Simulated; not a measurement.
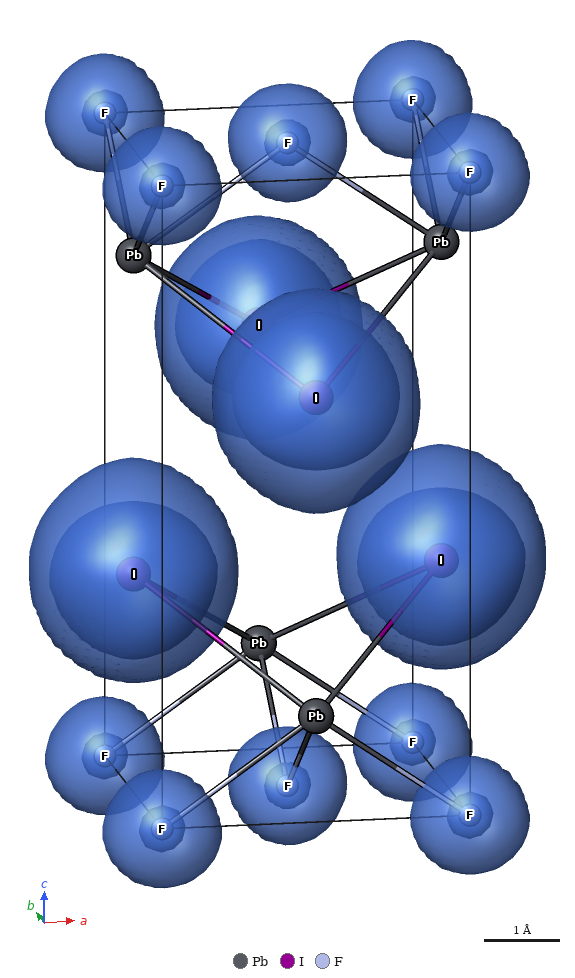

PbIF. Isosurface of the electron localisation function at 0.7 (blue), seen slightly off an axis. Core shells and regions of very low density are left out. Sticks mark near contacts.

Space group P4/nmm.

Method: DFT PBE+D3(BJ), scalar-relativistic, plane waves, PAW.

Q: What do the ELF domains correspond to?

A: The surface consists of two regions wrapped around F (the valence shell of each) and two regions wrapped around I (the valence shell of each), counted in one cell of 6 atoms. Regions shared between cells count once.

Values along some short contacts:
Pb–F (2.57 Å): the ELF is about 0.10 at the midpoint; no shared electron pair shows on this line. Pb–I (3.37 Å): the ELF peaks at about 0.75 in the valence shell of I, 1.3 Å from its nucleus, and drops to about 0.20 between the two atoms.

Q: Does the calculation make it a metal, or give it a gap?

A: It is gapped, with a Kohn–Sham gap of 1.8 eV at the computed k-points, an upper bound to the gap of this method.

Timing: a run of the PBE+D3(BJ) cell relaxation behind this (6 atoms in its input) took 76 s of wall time on one thread of Arm Neoverse V2, with a peak memory of 0.51 GiB. The host was shared, so the time is rough. The program was a development build.
